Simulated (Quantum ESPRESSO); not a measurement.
**Electronic-structure run, with input and output: Cr (part 3 of 4)**

Continued. System: Cr (2 atoms in the cell). Method: Kohn-Sham DFT of a periodic cell, PBEsol, spin-orbit coupling, PseudoDojo 0.4 FR PBEsol standard (Quantum ESPRESSO 7.5); cutoff 1278.93 eV, 9×9×5 k-mesh, fermi-dirac of 0.05 eV, non-collinear spins. The structure derives from a Materials Project entry.

Geometry of the input (Å; fractional positions):
```
1.1471  -2.4670  0.0000
1.1471  2.4670  0.0000
0.0000  0.0000  4.0643
Cr 0.8705  0.1295  0.7500
Cr 0.1295  0.8705  0.2500
```

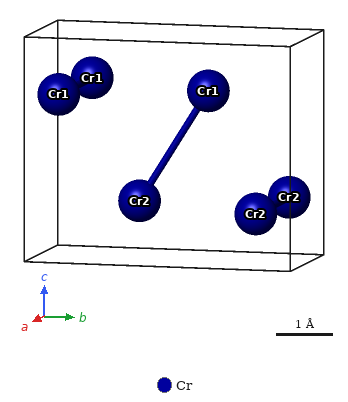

*The structure as given in the input (ball-and-stick view of the cell 2 times as large as that of the calculation, set on its symmetry axes, seen slightly off an axis; atoms are numbered from 1 in the order of the input). An atom can appear more than once, as a periodic image.*

## Output, continued
```
   -51.7065 -51.7065 -51.6554 -51.6554 -24.0497 -24.0497 -23.9938 -23.9938
   -23.1131 -23.1131 -23.0205 -23.0205 -22.7816 -22.7816 -22.6536 -22.6536
    15.3886  15.3886  15.8305  15.8305  17.4446  17.4447  17.7973  17.7973
    18.7840  18.7840  19.1880  19.1881  19.5167  19.5167  20.2953  20.2954
    21.2228  21.2228  21.6636  21.6636  21.7913  21.7913  23.0826  23.0827
    35.0182  35.0183  35.6030  35.6030  36.7249  36.7249  36.7847  36.7847

          k = 0.8202 0.1907 0.0000 (  2378 PWs)   bands (ev):

   -51.6926 -51.6926 -51.5606 -51.5606 -24.1992 -24.1992 -24.1550 -24.1550
   -23.2527 -23.2527 -23.0270 -23.0269 -22.9309 -22.9309 -22.5529 -22.5529
    15.7958  15.7958  15.9210  15.9210  16.2450  16.2450  18.0165  18.0165
    18.3469  18.3469  19.2624  19.2624  19.5042  19.5043  20.9398  20.9398
    21.8807  21.8807  22.3075  22.3075  23.4469  23.4470  28.8950  28.8950
    30.2439  30.2440  31.6338  31.6338  32.9697  32.9697  36.6052  36.6052

          k = 0.8202 0.1907 0.2083 (  2386 PWs)   bands (ev):

   -51.6801 -51.6801 -51.5733 -51.5733 -24.2000 -24.2000 -24.1565 -24.1565
   -23.2379 -23.2379 -23.0779 -23.0779 -22.8680 -22.8680 -22.5778 -22.5778
    15.4647  15.4648  16.1030  16.1030  16.6846  16.6846  17.4220  17.4221
    18.8251  18.8251  19.2899  19.2899  19.9755  19.9755  20.6957  20.6957
    21.5118  21.5118  22.5606  22.5606  23.4205  23.4205  26.9480  26.9481
    30.8299  30.8300  32.5827  32.5828  33.5257  33.5258  36.0692  36.0692

          k = 0.8202 0.1907 0.4166 (  2388 PWs)   bands (ev):

   -51.6472 -51.6472 -51.6064 -51.6064 -24.1922 -24.1922 -24.1680 -24.1680
   -23.2086 -23.2086 -23.1374 -23.1374 -22.7630 -22.7629 -22.6497 -22.6497
    15.4601  15.4602  15.7868  15.7869  17.2530  17.2530  17.4220  17.4220
    18.9201  18.9202  19.5625  19.5625  20.0054  20.0054  20.6351  20.6351
    21.5532  21.5532  22.5169  22.5170  23.6152  23.6152  24.8413  24.8413
    31.4897  31.4897  32.3930  32.3930  34.3716  34.3717  35.9046  35.9046

          k = 1.0252 0.2860 0.0000 (  2379 PWs)   bands (ev):

   -51.6760 -51.6759 -51.5642 -51.5641 -24.1927 -24.1927 -24.1822 -24.1822
   -23.2324 -23.2324 -23.0634 -23.0634 -22.9453 -22.9453 -22.5944 -22.5944
    15.7238  15.7238  15.8594  15.8594  15.9690  15.9690  18.1403  18.1403
    18.9352  18.9352  19.5742  19.5742  19.8788  19.8788  21.2680  21.2680
    21.6584  21.6584  22.3347  22.3348  24.0608  24.0608  27.5706  27.5707
    31.3138  31.3138  31.4844  31.4845  32.3941  32.3941  35.5578  35.5578

          k = 1.0252 0.2860 0.2083 (  2388 PWs)   bands (ev):

   -51.6653 -51.6653 -51.5749 -51.5749 -24.2057 -24.2057 -24.1749 -24.1749
   -23.2314 -23.2314 -23.1177 -23.1177 -22.8724 -22.8724 -22.6076 -22.6076
    15.3616  15.3617  15.9273  15.9274  16.6297  16.6298  17.8085  17.8085
    18.5173  18.5173  19.7699  19.7699  20.5227  20.5228  21.0084  21.0084
    21.5984  21.5985  22.6348  22.6349  23.7872  23.7873  27.1223  27.1223
    30.7355  30.7355  31.4691  31.4692  32.1210  32.1211  36.5301  36.5302

          k = 1.0252 0.2860 0.4166 (  2393 PWs)   bands (ev):

   -51.6374 -51.6374 -51.6029 -51.6029 -24.2063 -24.2063 -24.1838 -24.1838
   -23.2285 -23.2285 -23.1731 -23.1731 -22.7590 -22.7590 -22.6578 -22.6578
    15.3983  15.3984  15.7489  15.7489  17.1209  17.1210  17.4648  17.4649
    18.7393  18.7393  19.6780  19.6780  20.6787  20.6787  21.1619  21.1620
    21.5867  21.5867  22.3590  22.3590  24.3308  24.3309  25.8491  25.8492
    30.4288  30.4289  30.7185  30.7185  33.1009  33.1010  34.7622  34.7622

          k =-0.6151-0.4767 0.0000 (  2380 PWs)   bands (ev):

   -51.7249 -51.7249 -51.6032 -51.6032 -24.1015 -24.1015 -24.0101 -24.0101
   -23.1439 -23.1439 -23.0001 -23.0001 -22.9827 -22.9827 -22.6039 -22.6039
    15.4496  15.4496  16.1537  16.1538  16.1758  16.1759  18.2337  18.2337
    18.6061  18.6061  19.7614  19.7614  19.8370  19.8371  21.0620  21.0620
    21.4513  21.4514  21.5808  21.5808  22.1899  22.1900  29.4112  29.4112
    29.7887  29.7887  31.3388  31.3389  32.2631  32.2631  37.2444  37.2445

          k =-0.6151-0.4767 0.2083 (  2379 PWs)   bands (ev):

   -51.7133 -51.7133 -51.6149 -51.6149 -24.1006 -24.1005 -24.0186 -24.0186
   -23.1557 -23.1557 -23.0526 -23.0526 -22.8987 -22.8987 -22.6152 -22.6152
    15.3954  15.3954  16.1059  16.1059  16.5803  16.5804  18.0976  18.0976
    18.3740  18.3740  19.7305  19.7306  20.2212  20.2212  21.0142  21.0142
    21.3601  21.3601  21.6602  21.6603  22.1774  22.1775  26.8459  26.8459
    31.4886  31.4886  31.9484  31.9484  33.2260  33.2260  36.2884  36.2885

          k =-0.6151-0.4767 0.4166 (  2399 PWs)   bands (ev):

   -51.6830 -51.6830 -51.6454 -51.6454 -24.0847 -24.0847 -24.0474 -24.0474
   -23.1595 -23.1595 -23.1054 -23.1054 -22.7761 -22.7761 -22.6673 -22.6673
    15.5595  15.5595  15.9435  15.9435  17.0076  17.0077  17.5468  17.5468
    18.8510  18.8511  19.7567  19.7567  20.2489  20.2489  20.7496  20.7497
    21.3918  21.3919  21.5381  21.5381  22.9162  22.9163  24.5484  24.5484
    32.3636  32.3637  33.1743  33.1744  33.4584  33.4584  34.7334  34.7334

          k =-0.4101-0.3813 0.0000 (  2384 PWs)   bands (ev):

   -51.8135 -51.8135 -51.6610 -51.6610 -24.0377 -24.0376 -23.7801 -23.7801
   -23.0888 -23.0888 -22.8777 -22.8776 -22.8078 -22.8078 -22.5741 -22.5740
    14.2998  14.2998  16.3878  16.3878  17.0884  17.0884  17.7618  17.7618
    18.3321  18.3322  19.4189  19.4189  19.8853  19.8854  20.2947  20.2947
    20.6729  20.6729  21.2912  21.2913  21.6328  21.6328  27.3995  27.3995
    29.4959  29.4960  32.3423  32.3424  35.1592  35.1593  38.0700  38.0700

          k =-0.4101-0.3813 0.2083 (  2390 PWs)   bands (ev):

   -51.7991 -51.7991 -51.6757 -51.6757 -24.0185 -24.0185 -23.8072 -23.8072
   -23.0618 -23.0618 -22.8620 -22.8620 -22.8283 -22.8283 -22.5892 -22.5892
    14.5579  14.5579  16.4618  16.4619  16.9404  16.9405  17.8364  17.8364
    18.3486  18.3486  19.3222  19.3223  19.7838  19.7838  20.1658  20.1658
    20.9249  20.9249  21.1450  21.1451  21.6680  21.6680  25.4156  25.4156
    31.9317  31.9318  32.9063  32.9063  35.5039  35.5039  36.9150  36.9150

          k =-0.4101-0.3813 0.4166 (  2383 PWs)   bands (ev):

   -51.7611 -51.7611 -51.7140 -51.7140 -23.9608 -23.9607 -23.8781 -23.8781
   -23.0025 -23.0025 -22.9235 -22.9235 -22.7530 -22.7530 -22.6503 -22.6503
    15.2419  15.2419  16.0631  16.0631  17.1476  17.1476  17.6947  17.6948
    18.4375  18.4375  18.8860  18.8860  19.8498  19.8498  20.1799  20.1799
    20.9892  20.9892  21.2068  21.2068  22.0167  22.0167  23.2999  23.2999
    33.7240  33.7240  35.1973  35.1973  35.7893  35.7894  36.6923  36.6924

          k =-0.2050-0.2860 0.0000 (  2391 PWs)   bands (ev):

   -51.8973 -51.8972 -51.7129 -51.7129 -24.0425 -24.0424 -23.6213 -23.6212
   -23.1123 -23.1123 -22.6412 -22.6412 -22.6014 -22.6014 -22.4705 -22.4705
    12.8630  12.8631  15.9811  15.9811  17.2622  17.2622  18.2025  18.2025
    18.3694  18.3695  18.4119  18.4120  19.9916  19.9916  20.6847  20.6847
    20.8333  20.8333  20.8788  20.8788  21.7385  21.7385  25.1021  25.1021
    29.3356  29.3356  33.0264  33.0264  38.6915  38.6915  39.5240  39.5241

          k =-0.2050-0.2860 0.2083 (  2386 PWs)   bands (ev):

   -51.8798 -51.8798 -51.7307 -51.7307 -24.0028 -24.0027 -23.6615 -23.6615
   -23.0642 -23.0642 -22.6778 -22.6778 -22.6030 -22.6029 -22.4832 -22.4832
    13.2330  13.2330  16.0366  16.0366  17.3669  17.3670  17.6382  17.6383
    18.2781  18.2782  18.5908  18.5908  20.0363  20.0363  20.3088  20.3088
    20.6683  20.6683  21.1677  21.1677  21.8005  21.8005  23.9083  23.9083
    31.2649  31.2649  33.5658  33.5659  37.6029  37.6030  40.0275  40.0276

          k =-0.2050-0.2860 0.4166 (  2390 PWs)   bands (ev):

   -51.8341 -51.8341 -51.7771 -51.7771 -23.8978 -23.8978 -23.7671 -23.7671
   -22.9423 -22.9423 -22.7958 -22.7958 -22.5715 -22.5715 -22.5231 -22.5231
    14.2476  14.2477  15.5205  15.5206  17.3445  17.3445  17.6331  17.6331
    17.9367  17.9368  18.2929  18.2929  20.0736  20.0736  20.2215  20.2215
    20.7324  20.7324  21.4173  21.4173  21.8538  21.8538  22.3748  22.3749
    34.3264  34.3265  35.3425  35.3426  36.0825  36.0826  38.9847  38.9847

          k =-0.0000-0.1907 0.0000 (  2397 PWs)   bands (ev):

   -51.9388 -51.9388 -51.7340 -51.7340 -24.0632 -24.0631 -23.5487 -23.5487
   -23.1079 -23.1079 -22.5645 -22.5645 -22.4907 -22.4907 -22.3701 -22.3701
    12.0500  12.0501  15.4664  15.4664  17.1762  17.1763  17.7589  17.7589
    18.5531  18.5532  19.6073  19.6073  19.9246  19.9247  20.7212  20.7212
    20.8555  20.8555  20.9875  20.9875  21.7737  21.7738  23.4849  23.4849
    29.3516  29.3517  33.9436  33.9436  39.3676  39.3676  41.5243  41.5243

          k =-0.0000-0.1907 0.2083 (  2393 PWs)   bands (ev):

   -51.9195 -51.9195 -51.7538 -51.7538 -24.0084 -24.0084 -23.5922 -23.5922
   -23.0604 -23.0604 -22.6189 -22.6188 -22.4831 -22.4831 -22.3875 -22.3875
    12.4607  12.4608  15.4622  15.4622  17.2570  17.2570  17.6241  17.6241
    18.6007  18.6007  19.0004  19.0004  19.8489  19.8489  20.4339  20.4339
    20.6490  20.6491  21.3813  21.3814  21.9137  21.9137  22.7144  22.7144
    31.0214  31.0215  34.5259  34.5259  38.5545  38.5545  41.7411  41.7411

          k =-0.0000-0.1907 0.4166 (  2380 PWs)   bands (ev):

   -51.8687 -51.8687 -51.8054 -51.8054 -23.8702 -23.8702 -23.7112 -23.7112
   -22.9322 -22.9322 -22.7629 -22.7629 -22.4592 -22.4591 -22.4237 -22.4237
    13.5775  13.5776  14.9094  14.9094  17.4786  17.4786  17.5187  17.5187
    18.0248  18.0249  18.3638  18.3638  20.2645  20.2645  20.3370  20.3370
    20.3716  20.3716  21.4455  21.4455  21.8102  21.8102  22.0034  22.0034
    34.3306  34.3306  35.9855  35.9855  37.0579  37.0580  38.8018  38.8019

          k = 0.8202 0.0000 0.0000 (  2375 PWs)   bands (ev):

   -51.6956 -51.6955 -51.5601 -51.5601 -24.1984 -24.1984 -24.1465 -24.1465
   -23.2574 -23.2573 -23.0239 -23.0239 -22.9260 -22.9260 -22.5492 -22.5492
    15.8600  15.8600  16.3530  16.3531  16.8806  16.8806  16.9216  16.9216
    18.3449  18.3450  18.7734  18.7734  19.4148  19.4148  20.7789  20.7789
    21.9545  21.9545  22.6049  22.6049  23.3987  23.3987  29.9213  29.9213
    30.1584  30.1584  31.5254  31.5255  31.9690  31.9690  37.4132  37.4133

          k = 0.8202 0.0000 0.2083 (  2384 PWs)   bands (ev):

   -51.6827 -51.6827 -51.5731 -51.5731 -24.1949 -24.1949 -24.1511 -24.1511
   -23.2420 -23.2420 -23.0726 -23.0726 -22.8663 -22.8663 -22.5752 -22.5752
    15.8171  15.8171  16.2953  16.2954  16.7929  16.7929  17.0280  17.0280
    18.9013  18.9013  18.9438  18.9438  19.3896  19.3897  20.6161  20.6161
    21.4687  21.4687  22.6316  22.6316  23.7236  23.7237  27.1068  27.1068
    31.7884  31.7884  31.9583  31.9583  33.3561  33.3561  36.4358  36.6969

          k = 0.8202 0.0000 0.4166 (  2379 PWs)   bands (ev):

   -51.6490 -51.6490 -51.6071 -51.6071 -24.1861 -24.1861 -24.1609 -24.1609
   -23.2149 -23.2149 -23.1284 -23.1284 -22.7655 -22.7655 -22.6474 -22.6474
    15.7429  15.7429  15.8705  15.8705  17.4139  17.4139  17.4761  17.4761
    18.8238  18.8239  18.8281  18.8281  19.6427  19.6427  20.4245  20.4245
    21.6139  21.6140  22.5781  22.5782  24.0220  24.0220  24.8371  24.8371
    32.5538  32.5538  32.8415  32.8415  33.9078  33.9078  34.6732  34.6732

          k = 1.0252 0.0953 0.0000 (  2394 PWs)   bands (ev):

   -51.6698 -51.6697 -51.5658 -51.5658 -24.1918 -24.1918 -24.1783 -24.1783
   -23.2280 -23.2280 -23.0861 -23.0861 -22.9416 -22.9416 -22.6189 -22.6189
    15.8079  15.8079  16.2415  16.2415  16.4557  16.4557  17.9883  17.9884
    18.0637  18.0637  19.4158  19.4158  19.6595  19.6595  21.0130  21.0130
    21.6732  21.6733  22.7306  22.7306  25.1591  25.1591  27.8013  27.8013
    29.5564  29.5564  32.3806  32.3807  32.6549  32.6549  35.7122  35.7123

          k = 1.0252 0.0953 0.2083 (  2393 PWs)   bands (ev):

   -51.6599 -51.6598 -51.5758 -51.5757 -24.1963 -24.1963 -24.1793 -24.1793
   -23.2370 -23.2369 -23.1368 -23.1368 -22.8690 -22.8690 -22.6253 -22.6253
    15.7349  15.7349  16.3146  16.3147  16.7637  16.7637  17.2494  17.2494
    18.6886  18.6886  19.4646  19.4646  19.7966  19.7967  20.6569  20.6569
    21.5759  21.5759  22.7562  22.7563  25.5295  25.5295  27.5537  27.5538
    29.6284  29.6284  31.4001  31.4002  32.2295  32.2296  34.7998  34.7998

          k = 1.0252 0.0953 0.4166 (  2402 PWs)   bands (ev):

   -51.6339 -51.6339 -51.6018 -51.6018 -24.2039 -24.2039 -24.1800 -24.1800
   -23.2583 -23.2583 -23.1805 -23.1805 -22.7599 -22.7599 -22.6592 -22.6592
    15.7572  15.7572  16.0299  16.0299  17.2889  17.2889  17.7086  17.7087
    18.1823  18.1824  18.8923  18.8923  20.2769  20.2770  20.7097  20.7098
    21.6860  21.6860  22.4756  22.4756  26.1708  26.1708  26.9045  26.9046
    29.9449  29.9449  30.6385  30.6385  31.7504  31.7504  32.9031  32.9031

          k = 1.2302 0.1907 0.0000 (  2391 PWs)   bands (ev):

   -51.7003 -51.7003 -51.6102 -51.6102 -24.0879 -24.0879 -24.0414 -24.0414
   -23.1223 -23.1223 -23.0567 -23.0567 -22.9840 -22.9839 -22.6769 -22.6769
    16.0507  16.0508  16.1791  16.1791  16.3624  16.3624  17.9452  17.9453
    18.3104  18.3104  19.4749  19.4749  20.0797  20.0797  21.0860  21.0860
    21.5364  21.5364  21.6909  21.6909  23.7177  23.7177  28.4746  28.4747
    29.5602  29.5603  31.6060  31.6060  32.4113  32.4114  36.0936  36.0937

          k = 1.2302 0.1907 0.2083 (  2386 PWs)   bands (ev):

   -51.6917 -51.6917 -51.6188 -51.6188 -24.0938 -24.0938 -24.0489 -24.0489
   -23.1702 -23.1702 -23.0966 -23.0966 -22.8904 -22.8904 -22.6669 -22.6669
    15.9076  15.9076  16.3818  16.3818  16.5866  16.5866  17.7163  17.7164
    18.2305  18.2305  19.5501  19.5501  20.0813  20.0813  20.8211  20.8212
    21.6423  21.6423  21.7515  21.7515  23.9566  23.9566  28.1937  28.1938
    29.0359  29.0360  31.1507  31.1507  33.6388  33.6388  34.2178  34.2178

          k = 1.2302 0.1907 0.4166 (  2400 PWs)   bands (ev):

   -51.6692 -51.6692 -51.6414 -51.6413 -24.0982 -24.0982 -24.0662 -24.0662
   -23.2175 -23.2175 -23.1347 -23.1347 -22.7709 -22.7709 -22.6753 -22.6753
    16.0083  16.0084  16.3205  16.3205  16.9430  16.9430  17.5145  17.5146
    18.2687  18.2687  19.1152  19.1152  20.3218  20.3218  20.5949  20.5949
    21.7163  21.7163  21.7901  21.7901  24.7693  24.7694  26.2656  26.2657
    30.1363  30.1363  31.3410  31.3410  32.4354  32.4354  33.0220  33.0220

          k =-0.4101-0.5720 0.0000 (  2390 PWs)   bands (ev):

   -51.7757 -51.7756 -51.6685 -51.6685 -24.0155 -24.0154 -23.8554 -23.8554
   -23.0634 -23.0634 -22.9249 -22.9249 -22.8634 -22.8634 -22.6634 -22.6633
    15.3774  15.3774  16.6219  16.6220  16.8401  16.8401  17.4332  17.4332
    17.9584  17.9585  19.3759  19.3759  19.8711  19.8712  20.4415  20.4415
    21.2938  21.2938  21.6458  21.6458  22.3603  22.3603  28.5949  28.5949
    29.3503  29.3504  30.4945  30.4945  33.9222  33.9223  36.0745  36.0746

          k =-0.4101-0.5720 0.2083 (  2385 PWs)   bands (ev):

   -51.7654 -51.7654 -51.6788 -51.6787 -24.0157 -24.0156 -23.8823 -23.8823
   -23.0681 -23.0681 -22.9190 -22.9190 -22.8522 -22.8522 -22.6463 -22.6462
    15.5033  15.5034  16.6089  16.6089  16.8349  16.8349  17.5845  17.5845
    17.9150  17.9151  19.1424  19.1424  19.8529  19.8529  20.4932  20.4932
    21.4510  21.4510  21.5172  21.5172  22.4538  22.4538  26.5981  26.5982
    29.6339  29.6340  33.0703  33.0704  34.0787  34.0787  34.5949  34.5950

          k =-0.4101-0.5720 0.4166 (  2395 PWs)   bands (ev):

   -51.7387 -51.7387 -51.7056 -51.7056 -23.9983 -23.9983 -23.9426 -23.9426
   -23.0613 -23.0613 -22.9716 -22.9716 -22.7518 -22.7518 -22.6539 -22.6539
    15.8621  15.8621  16.3260  16.3260  17.0793  17.0794  17.4831  17.4831
    18.1072  18.1073  18.6346  18.6346  19.9875  19.9875  20.3964  20.3964
    21.6141  21.6141  21.6778  21.6779  22.8791  22.8791  24.3337  24.3337
    30.7612  30.7612  32.3285  32.3285  35.2975  35.2975  36.3394  36.3394

          k =-0.2050-0.4767 0.0000 (  2401 PWs)   bands (ev):

   -51.8564 -51.8563 -51.7169 -51.7169 -24.0121 -24.0120 -23.7223 -23.7223
   -23.1274 -23.1273 -22.7500 -22.7500 -22.6356 -22.6356 -22.5127 -22.5127
    14.0512  14.0512  16.5697  16.5697  16.8386  16.8386  17.6221  17.6221
    18.0505  18.0506  18.1733  18.1733  20.3780  20.3781  20.4908  20.4908
    21.2198  21.2198  21.5543  21.5543  21.9333  21.9333  27.1420  27.1421
    28.8361  28.8361  30.3875  30.3875  36.4968  36.4968  37.8334  37.8334

          k =-0.2050-0.4767 0.2083 (  2392 PWs)   bands (ev):
```

Run time: the PBEsol band structure with spin-orbit coupling behind this (2 atoms in its input) needed 5.1 min of wall time on 2 MPI ranks of Arm Neoverse V1. The host was shared with other jobs, which can slow a run.
